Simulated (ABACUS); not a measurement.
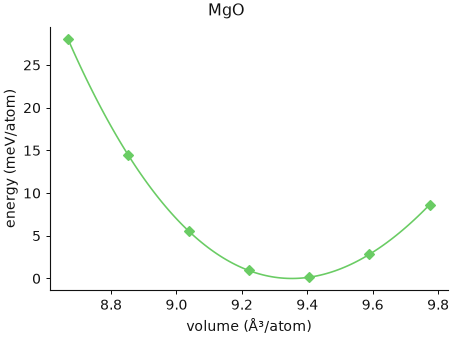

The figure shows the energy against volume for MgO, space group Fm-3m (No. 225).

Cell as given: a = 2.966 Å, b = 2.966 Å, c = 2.966 Å, α = 60.00°, β = 60.00°, γ = 60.00°; 2 atoms.

How it was computed, with ABACUS 3.10.1: DFT in plane waves or numerical atomic orbitals with pseudopotentials, no spin polarisation; energies at scaled volumes of the given cell, shape and fractions fixed, counted from the fit's minimum, third-order Birch-Murnaghan fit. Level: PBEsol.

k mesh 11×11×11; occupations Fermi–Dirac; smearing width 0.05 eV; potentials PseudoDojo NC SR 0.4.1 PBEsol standard; wave cutoff 1143 eV; density cutoff 4572 eV; program settings basis pw.

This calculation gives: equilibrium volume 9.35 Å³/atom and bulk modulus 158 GPa.

Now O is replaced by S on all its sites, which gives MgS in the same structure. The second calculation uses k mesh 9×9×9. How do these quantities change?

The equilibrium volume rises from 9.35 to 17.41 Å³/atom (+86 %) and the bulk modulus falls from 158 to 78 GPa (−51 %).

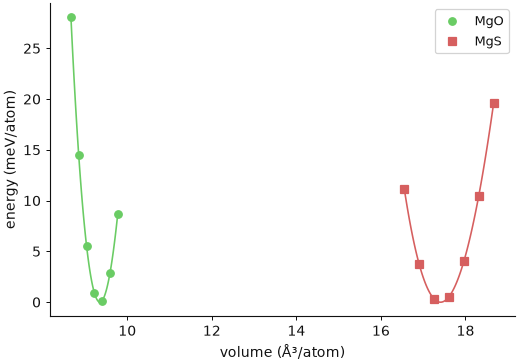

The two results together.

V0 and the bulk modulus come from third-order Birch–Murnaghan fits.

Run times: 16 timed runs behind this (PBEsol equation of state; inputs of 2 atoms) took 3.3 s to 1.9 min of wall time each (median 13 s), on 4 MPI ranks of AMD EPYC 7R43 (Zen 3) or Intel Xeon 6975P-C (Granite Rapids). Launch command: `OMP_NUM_THREADS=1 mpirun -np 4 abacus > log`. The hosts were shared, so the times are rough.
